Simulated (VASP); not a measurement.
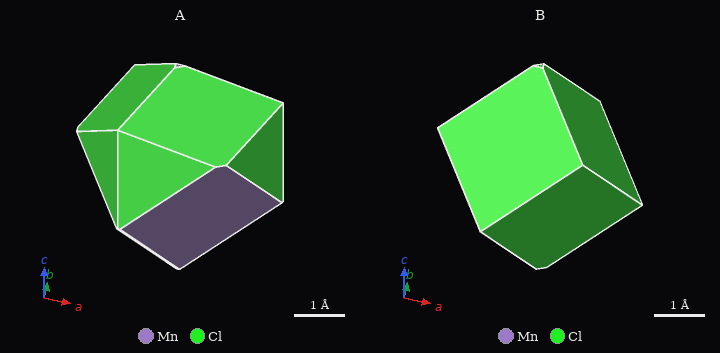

Computed Voronoi cells of the 2 sites of this structure, drawn to one scale and in one orientation; each face has the colour of the neighbour behind it.

MnCl2, space group R-3m:H (No. 166), a = 3.686 Å, b = 3.686 Å, c = 17.470 Å, α = 90.00°, β = 90.00°, γ = 120.00°

| site | Wyckoff | x | y | z |
| --- | --- | --- | --- | --- |
| Mn | 3a | 0.0000 | 0.0000 | 0.0000 |
| Cl | 6c | 0.6667 | 0.3333 | 0.0833 |

Source: an entry of the Crystallography Open Database, as set up for an electronic-structure calculation.

Question: Which cell belongs to which site?

Answer: A is Cl (12 faces above 1 % of the solid angle, 25.7 Å³, facing Mn 50 %, Cl 50 %); B is Mn (6 faces above 1 % of the solid angle, 17.2 Å³, facing only Cl).

Timing: the PBE single point behind this (3 atoms in its input) took 9.4 min (wall time) on one MPI rank of Intel Xeon Platinum 8488C (Sapphire Rapids). Command: `mpirun -np 1 vasp_std > vasp.out`. The host was shared with other jobs, which can slow a run.
